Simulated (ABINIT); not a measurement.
Effective mass calculation of Ga2AsP (part 1 of 3)

The run: effective mass calculation of Ga2AsP (R3m, 4 atoms in the cell). Method and program: Kohn-Sham DFT of a periodic cell, PBEsol, JTH PAW PBE v2.0 sp, no spin polarisation (ABINIT 10.8.3).

The structure derives from a Materials Project entry. The geometry was changed: volume scaled by 1.08.

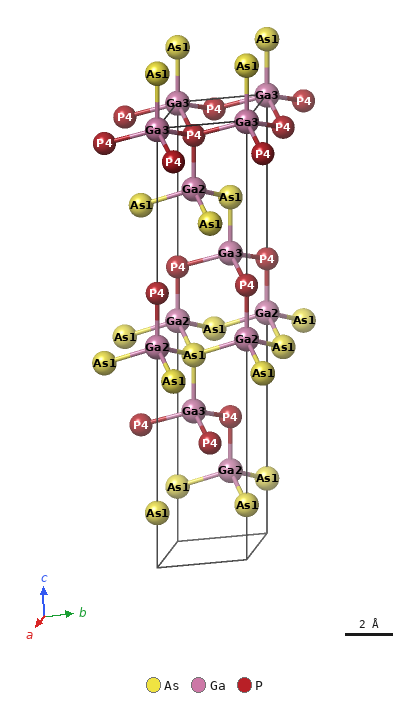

The input geometry (ball-and-stick view of the cell 3 times as large as that of the calculation, set on its symmetry axes, seen at an oblique angle; bonded neighbours outside the cell are drawn too; atoms are numbered from 1 in the order of the input). An atom can appear more than once, as a periodic image.

## Summary

```tsv
quantity	value
outcome	converged
space group (tolerance 0.01 Å)	R3m (160)
electrons treated	36
free energy	−4660.1698 eV
Fermi energy	2.648 eV
pressure	−5.13 GPa
largest force (length of the vector)	0.030 eV/Å
hardware	1 thread of Intel Xeon (Granite Rapids), 32 GiB of memory available, shared host
```

The cell is under a tension of 5.1 GPa at this level, so it is not at its volume of zero pressure.

## Input
```
ndtset 3

pp_dirpath "./"
pseudos "As.GGA_PBE-JTH_sp.xml, Ga.GGA_PBE-JTH.xml, P.GGA_PBE-JTH.xml"

acell 3*1.0
rprim
     3.8100165339     2.1997140714    12.4419967634
    -3.8100165339     2.1997140714    12.4419967634
     0.0000000000    -4.3994281430    12.4419967634
ntypat 3
znucl 33 31 15
natom 4
typat 1 2 2 3
chkprim 0
chksymtnons 0
tolsym 1.0e-6
xred
   0.8750665300   0.8750665300   0.8750665300
   0.4975089600   0.4975089600   0.4975089600
   0.0024443000   0.0024443000   0.0024443000
   0.3749802200   0.3749802200   0.3749802200

ecut 20.0
pawecutdg 40.0
pawxcdev 0

ixc -116133

occopt 1

nstep 80
diemac 6.0

iomode 3
prteig 0
prtebands 0

kptopt1 1
ngkpt1 6 6 6
nshiftk1 1
shiftk1 0.0 0.0 0.0
nband1 18
tolvrs1 1.0e-11
prtden1 1
prtwf1 0

kptopt2 0
nkpt2 1
kpt2
  0.0 0.0 0.0
istwfk2 1*1
nband2 24
getden2 1
kptopt3 0
nkpt3 1
kpt3
  0.0 0.0 0.0
istwfk3 1*1
nband3 24
getden3 1

iscf2 -2
nbdbuf2 2
tolwfr2 1.0e-20
nstep2 200

iscf3 -3
getwfk3 2
rfelfd3 2
rfdir3 1 1 1
nqpt3 1
qpt3 0.0 0.0 0.0
tolwfr3 1.0e-20
nbdbuf3 2
nstep3 200
efmas3 1
efmas_bands3 17 19
efmas_calc_dirs3 1
efmas_n_dirs3 5
efmas_dirs3
  1 0 0
  0 1 0
  0 0 1
  1 1 0
  1 1 1
efmas_ntheta3 40
prtwf3 0
prtden3 0
prtpot3 0
```

Command:
```bash
abinit run.abi > log 2>&1
```

## What the program printed
```
.Version 10.8.3 of ABINIT
 DATASET    1 : space group R3 m (#160); Bravais hR (rhombohedral)
================================================================================
 Values of the parameters that define the memory need for DATASET  1.
     intxc =       0    ionmov =       0      iscf =      17    lmnmax =      18
     lnmax =       6     mgfft =      54  mpssoang =       3    mqgrid =    3001
     natom =       4  nloc_mem =       2    nspden =       1   nspinor =       1
    nsppol =       1      nsym =       6    n1xccc =       1    ntypat =       3
    occopt =       1   xclevel =       2
       mpw =        2691          nfft =      157464          nkpt =          32
 PAW method is used; the additional fine FFT grid is defined by:
   mgfftf=        80    nfftf =    512000
================================================================================
================================================================================

 DATASET    2 : space group R3 m (#160); Bravais hR (rhombohedral)
================================================================================
 Values of the parameters that define the memory need for DATASET  2.
     intxc =       0    ionmov =       0      iscf =      -2    lmnmax =      18
     lnmax =       6     mgfft =      54  mpssoang =       3    mqgrid =    3001
     natom =       4  nloc_mem =       2    nspden =       1   nspinor =       1
    nsppol =       1      nsym =       6    n1xccc =       1    ntypat =       3
    occopt =       1   xclevel =       2
       mpw =        2713          nfft =      157464          nkpt =           1
 PAW method is used; the additional fine FFT grid is defined by:
   mgfftf=        80    nfftf =    512000
================================================================================
================================================================================

 DATASET    3 : space group R3 m (#160); Bravais hR (rhombohedral)
================================================================================
 Values of the parameters that define the memory need for DATASET  3 (RF).
     intxc =       0      iscf =      -3    lmnmax =      18     lnmax =       6
     mgfft =      54  mpssoang =       3    mqgrid =    3001     natom =       4
  nloc_mem =       2    nspden =       1   nspinor =       1    nsppol =       1
      nsym =       6    n1xccc =       1    ntypat =       3    occopt =       1
   xclevel =       2
      nfft =      157464          nkpt =           1
================================================================================
================================================================================

--------------------------------------------------------------------------------
------------- Echo of variables that govern the present computation ------------
--------------------------------------------------------------------------------
 -outvars: echo values of preprocessed input variables --------
            acell      1.0000000000E+00  1.0000000000E+00  1.0000000000E+00 Bohr
              amu      7.49215900E+01  6.97230000E+01  3.09737620E+01
          chkprim           0
      chksymtnons           0
           diemac      6.00000000E+00
             ecut      2.00000000E+01 Hartree
           getden1          0
           getden2          1
           getden3          1
           getwfk1          0
           getwfk2          0
           getwfk3          2
             iscf1         17
             iscf2         -2
             iscf3         -3
              ixc     -116133
           jdtset        1    2    3
           kptopt1          1
           kptopt2          0
           kptopt3          0
         kptrlatt        6    0    0      0    6    0      0    0    6
          kptrlen1     4.57201984E+01
          kptrlen2     3.00000000E+01
          kptrlen3     3.00000000E+01
            natom           4
            nband1         18
            nband2         24
            nband3         24
           nbdbuf1          0
           nbdbuf2          2
           nbdbuf3          2
           ndtset           3
            ngfft          54      54      54
          ngfftdg          80      80      80
             nkpt1         32
             nkpt2          1
             nkpt3          1
             nqpt1          0
             nqpt2          0
             nqpt3          1
            nstep1         80
            nstep2        200
            nstep3        200
             nsym           6
           ntypat           3
        optdriver1          0
        optdriver2          0
        optdriver3          1
        pawecutdg      4.00000000E+01 Hartree
         pawxcdev           0
           prtden1          1
           prtden2          1
           prtden3          0
        prtebands           0
           prteig           0
            prtwf1          0
            prtwf2          1
            prtwf3          0
           rfelfd1          0
           rfelfd2          0
           rfelfd3          2
            rprim      3.8100165339E+00  2.1997140714E+00  1.2441996763E+01
                      -3.8100165339E+00  2.1997140714E+00  1.2441996763E+01
                       0.0000000000E+00 -4.3994281430E+00  1.2441996763E+01
           shiftk1     0.00000000E+00  0.00000000E+00  0.00000000E+00
           shiftk2     5.00000000E-01  5.00000000E-01  5.00000000E-01
           shiftk3     5.00000000E-01  5.00000000E-01  5.00000000E-01
          spgroup         160
           tolsym      1.00000000E-06
           tolvrs1     1.00000000E-11
           tolvrs2     0.00000000E+00
           tolvrs3     0.00000000E+00
           tolwfr1     0.00000000E+00
           tolwfr2     1.00000000E-20
           tolwfr3     1.00000000E-20
            typat      1  2  2  3
           useylm           1
           xangst     -1.8459807619E-17 -9.2613175891E-11  1.7284369600E+01
                      -3.8813228910E-17 -5.2653962338E-11  9.8268285312E+00
                       7.6929800845E-20 -2.5869313677E-13  4.8279968624E-02
                       4.6345979999E-17 -3.9686231729E-11  7.4066330876E+00
            xcart     -3.4883980736E-17 -1.7501353808E-10  3.2662724802E+01
                      -7.3346372701E-17 -9.9501568262E-11  1.8570014610E+01
                       1.4537625452E-19 -4.8885917915E-13  9.1235918066E-02
                       8.7581209234E-17 -7.4996108937E-11  1.3996508051E+01
             xred      8.7506653000E-01  8.7506653000E-01  8.7506653000E-01
                       4.9750896000E-01  4.9750896000E-01  4.9750896000E-01
                       2.4443000000E-03  2.4443000000E-03  2.4443000000E-03
                       3.7498022000E-01  3.7498022000E-01  3.7498022000E-01
            znucl       33.00000   31.00000   15.00000

================================================================================

 chkinp: Checking input parameters for consistency, jdtset=   1.

 chkinp: Checking input parameters for consistency, jdtset=   2.

 chkinp: Checking input parameters for consistency, jdtset=   3.

================================================================================
== DATASET  1 ==================================================================

--- !DatasetInfo
iteration_state: {dtset: 1, }
dimensions: {natom: 4, nkpt: 32, mband: 18, nsppol: 1, nspinor: 1, nspden: 1, mpw: 2691, }
cutoff_energies: {ecut:  20.0, pawecutdg:  40.0, }
electrons: {nelect:   3.60000000E+01, charge:   0.00000000E+00, occopt:   1.00000000E+00, tsmear:   1.00000000E-02, }
meta: {optdriver: 0, ionmov: 0, optcell: 0, iscf: 17, paral_kgb: 0, }
...

 Real(R)+Recip(G) space primitive vectors, cartesian coordinates (Bohr,Bohr^-1):
 R(1)=  3.8100165  2.1997141 12.4419968  G(1)=  0.1312330  0.0757674  0.0267910
 R(2)= -3.8100165  2.1997141 12.4419968  G(2)= -0.1312330  0.0757674  0.0267910
 R(3)=  0.0000000 -4.3994281 12.4419968  G(3)=  0.0000000 -0.1515348  0.0267910
 Unit cell volume ucvol=  6.2565429E+02 bohr^3
 Angles (23,13,12)=  3.35609262E+01  3.35609262E+01  3.35609262E+01 degrees

 Coarse grid specifications (used for wave-functions):

 getcut: wavevector=  0.0000  0.0000  0.0000  ngfft=  54  54  54
         ecut(hartree)=     20.000   => boxcut(ratio)=   2.03411

 Fine grid specifications (used for densities):

 getcut: wavevector=  0.0000  0.0000  0.0000  ngfft=  80  80  80
         ecut(hartree)=     40.000   => boxcut(ratio)=   2.12956

--- Pseudopotential description ------------------------------------------------
- pspini: atom type   1  psp file is ./As.GGA_PBE-JTH_sp.xml
 Pseudopotential format is: paw10
 basis_size (lnmax)=  4 (lmn_size=  8), orbitals=   0   0   1   1
 Spheres core radius: rc_sph= 2.10391912
 Shapefunction is BESSEL type: shapef(r,l)=aa(1,l)*jl(q(1,l)*r)+aa(2,l)*jl(q(2,l)*r)
 Radius for shape functions =  1.80731519
 Compensation charge density is not taken into account in XC energy/potential

- pspini: atom type   2  psp file is ./Ga.GGA_PBE-JTH.xml
 Pseudopotential format is: paw10
 basis_size (lnmax)=  6 (lmn_size= 18), orbitals=   0   0   1   1   2   2
 Spheres core radius: rc_sph= 2.10359248
 Shapefunction is BESSEL type: shapef(r,l)=aa(1,l)*jl(q(1,l)*r)+aa(2,l)*jl(q(2,l)*r)
 Radius for shape functions =  1.80829011
 Compensation charge density is not taken into account in XC energy/potential

- pspini: atom type   3  psp file is ./P.GGA_PBE-JTH.xml
 Pseudopotential format is: paw10
 basis_size (lnmax)=  4 (lmn_size=  8), orbitals=   0   0   1   1
 Spheres core radius: rc_sph= 1.60765221
 Shapefunction is SIN type: shapef(r)=[sin(pi*r/rshp)/(pi*r/rshp)]**2
 Radius for shape functions =  1.60765221
 Compensation charge density is not taken into account in XC energy/potential

   3.03909124E+03                                ecore*ucvol(ha*bohr**3)
--------------------------------------------------------------------------------

================================================================================

--- !BeginCycle
iteration_state: {dtset: 1, }
solver: {iscf: 17, nstep: 80, nline: 4, wfoptalg: 10, }
tolerances: {tolvrs: 1.00E-11, }
...

     iter   Etot(hartree)      deltaE(h)  residm     nres2
 ETOT  1  -171.13933585199    -1.711E+02 6.140E-02 1.304E+01
 ETOT  2  -171.25974494501    -1.204E-01 8.160E-04 2.409E+00
 ETOT  3  -171.25805916932     1.686E-03 2.449E-04 2.789E-01
 ETOT  4  -171.25805288739     6.282E-06 4.894E-04 3.271E-02
 ETOT  5  -171.25806706934    -1.418E-05 2.088E-05 1.096E-02
 ETOT  6  -171.25807164042    -4.571E-06 3.600E-05 1.614E-03
 ETOT  7  -171.25807825584    -6.615E-06 1.199E-06 3.608E-04
 ETOT  8  -171.25807965325    -1.397E-06 9.444E-07 5.279E-05
 ETOT  9  -171.25807975072    -9.747E-08 5.781E-08 5.030E-06
 ETOT 10  -171.25807978048    -2.976E-08 8.913E-09 1.537E-06
 ETOT 11  -171.25807977853     1.946E-09 8.203E-09 1.644E-07
 ETOT 12  -171.25807977917    -6.420E-10 1.508E-09 4.103E-08
 ETOT 13  -171.25807977922    -4.835E-11 1.330E-09 1.687E-09
 ETOT 14  -171.25807977927    -5.130E-11 2.273E-10 4.114E-10
 ETOT 15  -171.25807977929    -1.415E-11 2.286E-10 2.839E-11
 ETOT 16  -171.25807977929    -3.581E-12 3.815E-11 3.012E-12

 At SCF step   16       nres2   =  3.01E-12 < tolvrs=  1.00E-11 =>converged.

 Cartesian components of stress tensor (hartree/bohr^3)
  sigma(1 1)=  1.73368364E-04  sigma(3 2)=  4.25297046E-14
  sigma(2 2)=  1.73368364E-04  sigma(3 1)=  0.00000000E+00
  sigma(3 3)=  1.76586124E-04  sigma(2 1)=  0.00000000E+00

--- !ResultsGS
iteration_state: {dtset: 1, }
comment   : Summary of ground state results
lattice_vectors:
- [  3.8100165,   2.1997141,  12.4419968, ]
- [ -3.8100165,   2.1997141,  12.4419968, ]
- [  0.0000000,  -4.3994281,  12.4419968, ]
lattice_lengths: [  13.19690,   13.19690,   13.19690, ]
lattice_angles: [ 33.561,  33.561,  33.561, ] # degrees, (23, 13, 12)
lattice_volume:   6.2565429E+02
convergence: {deltae: -3.581E-12, res2:  3.012E-12, residm:  3.815E-11, diffor: null, }
etotal    :  -1.71258080E+02
entropy   :   0.00000000E+00
fermie    :   9.73068881E-02
cartesian_stress_tensor: # hartree/bohr^3
- [  1.73368364E-04,   0.00000000E+00,   0.00000000E+00, ]
- [  0.00000000E+00,   1.73368364E-04,   4.25297046E-14, ]
- [  0.00000000E+00,   4.25297046E-14,   1.76586124E-04, ]
pressure_GPa:  -5.1322E+00
xred      :
- [  8.7507E-01,   8.7507E-01,   8.7507E-01, As]
- [  4.9751E-01,   4.9751E-01,   4.9751E-01, Ga]
- [  2.4443E-03,   2.4443E-03,   2.4443E-03, Ga]
- [  3.7498E-01,   3.7498E-01,   3.7498E-01,  P]
cartesian_forces: # hartree/bohr
- [ -4.24733309E-20,  -3.34714723E-20,  -5.81262546E-04, ]
- [ -2.99900243E-20,  -3.02808381E-21,   7.58004970E-05, ]
- [ -2.15010032E-20,   2.26977788E-20,  -3.62976581E-05, ]
- [  9.39643584E-20,   1.38017773E-20,   5.41759707E-04, ]
force_length_stats: {min:   3.62976581E-05, max:   5.81262546E-04, mean:   3.08780102E-04, }
...

 Integrated electronic density in atomic spheres:
 ------------------------------------------------
 Atom  Sphere_radius  Integrated_density
    1        2.10392          2.70446154
    2        2.10359         11.02862168
    3        2.10359         10.99997296
    4        1.60765          1.54534341

================================================================================

 ----iterations are completed or convergence reached----

 Mean square residual over all n,k,spin=   90.354E-15; max=  38.147E-12
 reduced coordinates (array xred) for    4 atoms
       0.875066530000      0.875066530000      0.875066530000
       0.497508960000      0.497508960000      0.497508960000
       0.002444300000      0.002444300000      0.002444300000
       0.374980220000      0.374980220000      0.374980220000
 rms dE/dt=  4.9707E-03; max dE/dt=  7.2226E-03; dE/dt below (all hartree)
    1       0.007222598318      0.007222598318      0.007222598318
    2      -0.000952577931     -0.000952577931     -0.000952577931
    3       0.000442146952      0.000442146952      0.000442146952
    4      -0.006750040911     -0.006750040911     -0.006750040911

 cartesian coordinates (angstrom) at end:
    1     -0.00000000000000    -0.00000000009261    17.28436959951992
    2     -0.00000000000000    -0.00000000005265     9.82682853121210
    3      0.00000000000000    -0.00000000000026     0.04827996862376
    4      0.00000000000000    -0.00000000003969     7.40663308764568

 cartesian forces (hartree/bohr) at end:
    1     -0.00000000000000    -0.00000000000000    -0.00058126254558
    2     -0.00000000000000    -0.00000000000000     0.00007580049699
    3     -0.00000000000000     0.00000000000000    -0.00003629765813
    4      0.00000000000000     0.00000000000000     0.00054175970672
 frms,max,avg= 2.3065721E-04 5.8126255E-04   0.000E+00  0.000E+00  7.610E-07 h/b

 cartesian forces (eV/Angstrom) at end:
    1     -0.00000000000000    -0.00000000000000    -0.02988972186079
    2     -0.00000000000000    -0.00000000000000     0.00389781827362
    3     -0.00000000000000     0.00000000000000    -0.00186650062677
    4      0.00000000000000     0.00000000000000     0.02785840421394
 frms,max,avg= 1.1860870E-02 2.9889722E-02   0.000E+00  0.000E+00  3.913E-05 e/A
 length scales=  1.000000000000  1.000000000000  1.000000000000 bohr
              =  0.529177210544  0.529177210544  0.529177210544 angstroms
 Fermi (or HOMO) energy (hartree) =   0.09731   Average Vxc (hartree)=  -0.33715
 Eigenvalues (hartree) for nkpt=  32  k points:
 kpt#   1, nband= 18, wtk=  0.00463, kpt=  0.0000  0.0000  0.0000 (reduced coord)
  -0.44397   -0.44225   -0.44225   -0.44025   -0.44025   -0.43802   -0.43668   -0.43668
  -0.43450   -0.43450   -0.35003   -0.28696   -0.13628    0.05374    0.05374    0.09357
   0.09731    0.09731
 prteigrs : prtvol=0 or 1, do not print more k-points.
```
